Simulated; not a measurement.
# C (P6_3/mmc) in the unnamed code: notebook

One crystal, C, is run at these levels: LDA; tasks: single point, equation of state.

The COD entry that gives the cell may itself be a prediction, so a difference from it is no test against experiment.

All numbers are computed with the unnamed code; they aren't measurements. Logs are shortened: lines on timing, memory, paths and dates and some standing lists are left out, and cuts for length are marked.

### 1 The crystal as given

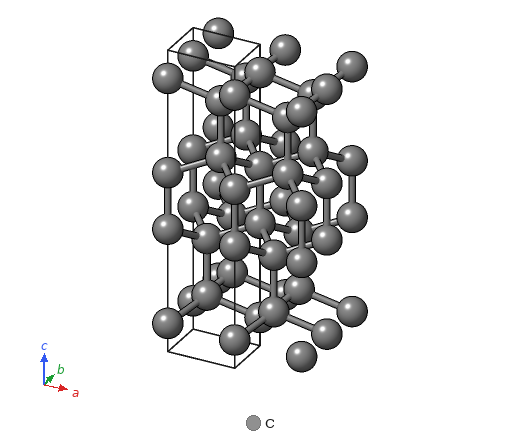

The structure, seen slightly off an axis (carbon grey).

This is a hexagonal form of diamond, not graphite.

### 2 Single point, LDA, 5.33 Å³/atom (volume scaled by 0.94)

Input file input.yaml:

```yaml
crystal:
  lattice:
    - [2.4706141248, 0.0, 0.0]
    - [-1.2353070624, 2.139614595, 0.0]
    - [0.0, 0.0, 8.0689487361]
  atoms:
    - { symbol: C, position: [0.6666666667, 0.3333333333, 0.84375] }
    - { symbol: C, position: [0.3333333333, 0.6666666667, 0.34375] }
    - { symbol: C, position: [0.6666666667, 0.3333333333, 0.65625] }
    - { symbol: C, position: [0.3333333333, 0.6666666667, 0.15625] }
    - { symbol: C, position: [0.0, 0.0, 0.90625] }
    - { symbol: C, position: [0.0, 0.0, 0.40625] }
    - { symbol: C, position: [0.0, 0.0, 0.59375] }
    - { symbol: C, position: [0.0, 0.0, 0.09375] }
hamiltonian:
  xc: lda
  pseudopotentials: { kind: paw, xc_functional: lda, accuracy: standard }
kpoints:
  mp_grid: { grid: [12, 12, 4] }
scf:
  occupations: { method: fermi_dirac, width: 0.05 }
output:
  forces: true
  stress: true
  eigenvalues: true
```

Potentials or basis: JTH PAW LDA.

Launch:

```console
$ dft run input.yaml --threads 2 --pin off --max-ram 5120MiB --backend cpu --events-out ev --progress --plain --runs-dir out
```

What it wrote:

```text
Warning: the checks of this C dataset prove no rule for summing its radial tables, as where they were carried onto another mesh than they were made on, and Gregory's rule is taken, under which a leading mesh point left out moves its sums only by what lay on the interval it spanned. That does not make them correct, and they differ from Quantum ESPRESSO's on this file; a re-export a fraction of a mesh step off can move them. hamiltonian.pseudopotentials.radial_quadrature: simpson_from_first_knot sums it by `pw.x`'s rule; on a PAW file no value gives `pw.x`'s numbers. What more to know: hamiltonian.pseudopotentials.radial_quadrature, in the input reference
Warning: RAYON_NUM_THREADS=2 ignored (pool sized by the plan → 2); use --threads N
Engine: dft, aarch64-unknown-linux-gnu
Pseudopotentials: kind: paw
Pseudopotential: C, paw, valence charge 4, recommended cutoff 780 eV (normal), C.paw
Functional definition: SPW92
  exchange = slater_x
  correlation = pw_c
Crystal: 8 atoms, lattice volume = 42.654 Å³
Basis set: ecut = 780 eV, 2137 PW (Γ)
Bands: 24, of which v1, the nominal top of the filled ones, is band 16 counted from 1 (15 counted from 0)
Symmetry: 24 space group operations
Space group: P63/mmc (ITA 194), of the structure as read, at distance tolerance 3.5e-5 Å
k-points: 57 of 576
Non-local potential: C, projectors of the file, l = 0: 2, l = 1: 2
PAW form: compensated (Kresse and Joubert's): semilocal exchange-correlation on the pseudo side sees the compensation charge
PAW one-centre angular grid: C, 110 points (default); XC on 64 Gauss nodes
Initial density: superposition of atomic densities (chi_scale 0.1, normalization cell)
Initial wavefunctions: pseudopotential atomic-orbital guess
Functional: x = slater, c = lda
SCF iter   1: F=—  HF=-1943.491294 eV  |F-HF|=—  |Δ(HF+E_count)|=         —  Δρ=1.58e-1  dr2=7.72e0  ethr=3.10e-3  ⟨swp⟩=6.5  Hψ=8514  notcnv=0  defer=3
preconditioner: auto → none  [insulator: Δε(μ)=5.603 eV  Ē_g=17.834 eV  σ=0.050 eV  W_gap=1.00  n_scr=6 (ndim 8)  ℏωp=32.2 eV  f_vac=0.000  D(μ)=0.00/eV (n_scr^D=0)  ε∞_Penn≈4.3]
SCF iter   2: F=—  HF=-1940.280340 eV  |F-HF|=—  |Δ(HF+E_count)|=    3.21e0  Δρ=6.11e-2  dr2=1.07e0  ethr=3.10e-3  ⟨swp⟩=3.0  Hψ=3375  notcnv=0  defer=131
SCF iter   3: F=—  HF=-1939.801929 eV  |F-HF|=—  |Δ(HF+E_count)|=   4.78e-1  Δρ=5.03e-3  dr2=3.25e-3  ethr=3.10e-3  ⟨swp⟩=2.2  Hψ=2425  notcnv=0  defer=131
SCF iter   4: F=—  HF=-1939.800931 eV  |F-HF|=—  |Δ(HF+E_count)|=   9.98e-4  Δρ=2.05e-4  dr2=1.44e-5  ethr=1.02e-5  ⟨swp⟩=2.7  Hψ=2346  notcnv=0  defer=74
automatic band count: iteration 4 solves 23 bands in place of 24: the levels show a gap, and the empty bands left out lie too high to hold charge; the band table lists the bands solved (type scf.n_extra_bands for more)
SCF iter   5: F=—  HF=-1939.800930 eV  |F-HF|=—  |Δ(HF+E_count)|=   7.62e-7  Δρ=8.32e-5  dr2=4.78e-6  ethr=4.50e-8  ⟨swp⟩=2.6  Hψ=2523  notcnv=0  defer=74
SCF iter   6: F=—  HF=-1939.800929 eV  |F-HF|=—  |Δ(HF+E_count)|=   1.37e-6  Δρ=2.65e-5  dr2=1.11e-7  ethr=1.49e-8  ⟨swp⟩=2.1  Hψ=1867  notcnv=0  defer=74
SCF iter   7: F=-1939.800929 eV  HF=-1939.800929 eV  |F-HF|=5.53e-10  |Δ(HF+E_count)|=   5.14e-9  Δρ=4.77e-6  dr2=3.17e-9  ethr=3.13e-10  ⟨swp⟩=11.5  Hψ=6441  notcnv=0
SCF 1 converged in 7 iterations: F = -1939.800929 eV  dr2 = 3.17e-9
SCF converged after 7 iterations
Free energy (F): -1939.800929 eV
Harris-Foulkes:  -1939.800929 eV  (|F-HF|=5.53e-10)
Internal energy: -1939.800929 eV  (E = F + TS)
E sigma→0 (E₀):  -1939.800929 eV
Fermi energy:    16.589086 eV
--- Per-component energies (eV) ---
  E_band       = 157.797951
  E_kinetic    = 769.106495
  E_local      = -389.420291  (includes V_loc(G=0)·N_el)
  E_nonlocal   = 117.995525
  E_hartree    = 102.401382
  E_xc         = -497.125980
  E_vxc        = -527.449417  (∫ρ·V_xc dr)
  E_paw        = -622.964138  (= ΣΔE_a)
  E_vpaw       = -17.236891  (= ΣTr[D̂ρ^β])
  E_aug_tail   = -0.000028  (compensation charges beyond the density's cutoff)
  E_ewald      = -1419.793894
  E_smearing   = -0.000000  (= −TS)
  E_closure    = 0.000000  (closes the sum)
  Σ components = -1939.800929   (vs F -1939.800929, Δ=0.00e0)
--- Forces (eV/Å), atoms counted from 1 ---
  atom   1  C      0.00000000    -0.00000000     0.36022665
  atom   2  C      0.00000000     0.00000000     0.36022665
  atom   3  C     -0.00000000    -0.00000000    -0.36022665
  atom   4  C      0.00000000     0.00000000    -0.36022665
  atom   5  C      0.00000000     0.00000000     0.37125838
  atom   6  C      0.00000000    -0.00000000     0.37125838
  atom   7  C     -0.00000000     0.00000000    -0.37125838
  atom   8  C      0.00000000    -0.00000000    -0.37125838
  max |Σ_I F_I| component: 5.55e-17 eV/Å
--- Stress (GPa, compression-positive) ---
       10.829789      -0.000000       0.000000
       -0.000000      10.829789       0.000000
        0.000000       0.000000      25.450071
  P = ⅓ Tr σ = 15.7032 GPa (157.032 kbar)
--- Band table (eV; the first three rows and the last of 57) ---
  k-point 0: bands = ["-7.9492", "-6.1838", "-6.1313", "-1.7155", "0.1461", "7.3734", "7.4567", "11.1595", "11.1595", "12.2811", "12.2811", "12.5249", "12.5249", "14.1224", "14.3646", "14.3646", "19.6341", "19.6341", "20.1968", "21.5107", "21.5107", "22.2776", "22.5616"]
  k-point 1: bands = ["-7.8364", "-6.9380", "-5.1653", "-2.6539", "1.2697", "5.2245", "9.6267", "11.2416", "11.2416", "11.8699", "11.8699", "13.0241", "13.0241", "13.4065", "14.1555", "14.1555", "19.8761", "19.8761", "20.5894", "21.1367", "21.1367", "21.9983", "22.8230"]
  k-point 2: bands = ["-7.4986", "-7.4986", "-3.9781", "-3.9781", "3.1437", "3.1437", "11.4833", "11.4833", "11.4833", "11.4833", "11.7178", "11.7178", "13.6436", "13.6436", "13.6436", "13.6436", "20.4658", "20.4658", "20.4658", "20.4658", "21.3494", "21.3494", "23.2134"]
  k-point 56: bands = ["-0.1505", "-0.1505", "-0.0055", "-0.0055", "2.1640", "2.1640", "3.1291", "3.1291", "4.5507", "4.5507", "5.2760", "5.2760", "8.7493", "8.7493", "8.9515", "8.9515", "19.4901", "19.4901", "24.6983", "24.6983", "25.8233", "25.8233", "26.5020"]
```

Wall time 3.7 s (2 threads of Arm Neoverse V1, shared host); peak memory 0.38 GiB.

Results:

| Property | Result |
| --- | --- |
| Free energy | -1939.8009 eV |
| Pressure | 15.7 GPa |
| Largest force | 0.371 eV/Å |
| Band gap on the k mesh | 4.53 eV, indirect (least direct gap 5.27 eV) |

### 3 Single point, LDA, 5.45 Å³/atom (volume scaled by 0.96)

input.yaml, as its differences from that of step 2:

```diff
@@ -2,5 +2,5 @@
   lattice:
-    - [2.4706141248, 0.0, 0.0]
-    - [-1.2353070624, 2.139614595, 0.0]
-    - [0.0, 0.0, 8.0689487361]
+    - [2.4880133891, 0.0, 0.0]
+    - [-1.2440066945, 2.1546827999, 0.0]
+    - [0.0, 0.0, 8.125774191]
   atoms:
@@ -25 +25,5 @@
   eigenvalues: true
+  write_density: true
+  write_potential: true
+  elf: true
+  volumetric_format: npy
```

Potentials or basis: JTH PAW LDA.

Launch:

```console
$ dft run input.yaml --threads 2 --pin off --max-ram 5120MiB --backend cpu --events-out ev --progress --plain --runs-dir out
```

Wall time 5 s (2 threads of Arm Neoverse V1, shared host); peak memory 0.39 GiB.

Results (log left out):

```
Free energy            : -1939.8592 eV
Pressure               : 5.0 GPa
Largest force          : 0.356 eV/Å
Band gap on the k mesh : 4.48 eV, indirect (least direct gap 5.22 eV)
```

### 4 Single point, LDA, 5.56 Å³/atom (volume scaled by 0.98)

input.yaml, as its differences from that of step 3:

```diff
@@ -2,5 +2,5 @@
   lattice:
-    - [2.4880133891, 0.0, 0.0]
-    - [-1.2440066945, 2.1546827999, 0.0]
-    - [0.0, 0.0, 8.125774191]
+    - [2.5051726443, 0.0, 0.0]
+    - [-1.2525863222, 2.1695431509, 0.0]
+    - [0.0, 0.0, 8.1818157839]
   atoms:
@@ -25,5 +25 @@
   eigenvalues: true
-  write_density: true
-  write_potential: true
-  elf: true
-  volumetric_format: npy
```

Launch:

```console
$ dft run input.yaml --threads 2 --pin off --max-ram 5120MiB --backend cpu --events-out ev --progress --plain --runs-dir out
```

It took 3.7 s on 2 threads of Arm Neoverse V1, shared host; peak memory 0.39 GiB.

Results (log left out):

| Quantity | Value |
| --- | --- |
| Free energy | -1939.8600 eV |
| Pressure | -4.6 GPa |
| Largest force | 0.342 eV/Å |
| Band gap on the k mesh | 4.42 eV, indirect (least direct gap 5.18 eV) |

### 5 Single point, LDA, 5.67 Å³/atom

input.yaml, as its differences from that of step 4:

```diff
@@ -2,5 +2,5 @@
   lattice:
-    - [2.5051726443, 0.0, 0.0]
-    - [-1.2525863222, 2.1695431509, 0.0]
-    - [0.0, 0.0, 8.1818157839]
+    - [2.5221, 0.0, 0.0]
+    - [-1.26105, 2.1842026709, 0.0]
+    - [0.0, 0.0, 8.2371]
   atoms:
```

Launch:

```console
$ dft run input.yaml --threads 2 --pin off --max-ram 5120MiB --backend cpu --events-out ev --progress --plain --runs-dir out
```

Run time: 3.9 s. Hardware: 2 threads of Arm Neoverse V1, shared host; peak memory 0.39 GiB.

It converged, with:

```yaml
Free_energy: -1939.8084 eV
Pressure: -13.4 GPa
Largest_force: 0.329 eV/Å
Band_gap_on_the_k_mesh: 4.37 eV, indirect (least direct gap 5.13 eV)
```

### 6 Single point, LDA, 5.79 Å³/atom (volume scaled by 1.02)

input.yaml, as its differences from that of step 5:

```diff
@@ -2,5 +2,5 @@
   lattice:
-    - [2.5221, 0.0, 0.0]
-    - [-1.26105, 2.1842026709, 0.0]
-    - [0.0, 0.0, 8.2371]
+    - [2.5388031358, 0.0, 0.0]
+    - [-1.2694015679, 2.1986680108, 0.0]
+    - [0.0, 0.0, 8.2916519209]
   atoms:
```

Potentials or basis: JTH PAW LDA.

Launch:

```console
$ dft run input.yaml --threads 2 --pin off --max-ram 5120MiB --backend cpu --events-out ev --progress --plain --runs-dir out
```

Run time: 4.2 s. Hardware: 2 threads of Arm Neoverse V1, shared host; peak memory 0.39 GiB.

Results (log left out):

| Item | Value |
| --- | --- |
| Free energy | -1939.7094 eV |
| Pressure | -21.4 GPa |
| Largest force | 0.317 eV/Å |
| Band gap on the k mesh | 4.32 eV, indirect (least direct gap 5.09 eV) |

### 7 Single point, LDA, 5.90 Å³/atom (volume scaled by 1.04)

input.yaml, as its differences from that of step 6:

```diff
@@ -2,5 +2,5 @@
   lattice:
-    - [2.5388031358, 0.0, 0.0]
-    - [-1.2694015679, 2.1986680108, 0.0]
-    - [0.0, 0.0, 8.2916519209]
+    - [2.5552893324, 0.0, 0.0]
+    - [-1.2776446662, 2.2129454759, 0.0]
+    - [0.0, 0.0, 8.3454953252]
   atoms:
@@ -25 +25,5 @@
   eigenvalues: true
+  write_density: true
+  write_potential: true
+  elf: true
+  volumetric_format: npy
```

Launch:

```console
$ dft run input.yaml --threads 2 --pin off --max-ram 5120MiB --backend cpu --events-out ev --progress --plain --runs-dir out
```

It took 5.8 s on 2 threads of Arm Neoverse V1, shared host; peak memory 0.4 GiB.

Results (log left out):

```yaml
Free_energy: -1939.5671 eV
Pressure: -28.7 GPa
Largest_force: 0.305 eV/Å
Band_gap_on_the_k_mesh: 4.27 eV, indirect (least direct gap 5.05 eV)
```

### 8 Single point, LDA, 6.01 Å³/atom (volume scaled by 1.06)

input.yaml, as its differences from that of step 7:

```diff
@@ -2,5 +2,5 @@
   lattice:
-    - [2.5552893324, 0.0, 0.0]
-    - [-1.2776446662, 2.2129454759, 0.0]
-    - [0.0, 0.0, 8.3454953252]
+    - [2.5715654994, 0.0, 0.0]
+    - [-1.2857827497, 2.22704105, 0.0]
+    - [0.0, 0.0, 8.3986527796]
   atoms:
@@ -25,5 +25 @@
   eigenvalues: true
-  write_density: true
-  write_potential: true
-  elf: true
-  volumetric_format: npy
```

Launch:

```console
$ dft run input.yaml --threads 2 --pin off --max-ram 5120MiB --backend cpu --events-out ev --progress --plain --runs-dir out
```

Run time: 4.3 s. Hardware: 2 threads of Arm Neoverse V1, shared host; peak memory 0.4 GiB.

It converged, with:

| Item | Value |
| --- | --- |
| Free energy | -1939.3857 eV |
| Pressure | -35.3 GPa |
| Largest force | 0.295 eV/Å |
| Band gap on the k mesh | 4.22 eV, indirect (least direct gap 5.00 eV) |

### 9 Equation of state, LDA

Potentials or basis: JTH PAW LDA.

No new run: the results of the series are fitted here.

Results:

```yaml
Equilibrium_volume: 5.50 Å³/atom
Bulk_modulus_at_fixed_shape_and_positions: 469 GPa
Pressure_derivative_of_the_bulk_modulus: 3.7
```

Energy against volume, from the lowest point:
| volume (Å³/atom) | energy (meV/atom) |
| --- | --- |
| 5.332 | 7.38 |
| 5.445 | 0.09 |
| 5.559 | 0.00 |
| 5.672 | 6.44 |
| 5.785 | 18.82 |
| 5.899 | 36.60 |
| 6.012 | 59.28 |

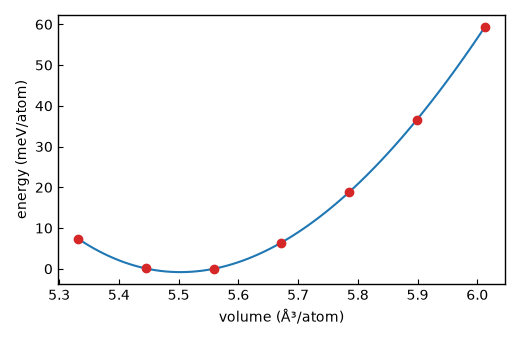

Energy against volume with the fitted curve.

Caveat: the cell was scaled at fixed shape and fractional positions, which overstates the stiffness of a crystal with free parameters, most of all of layers and chains.
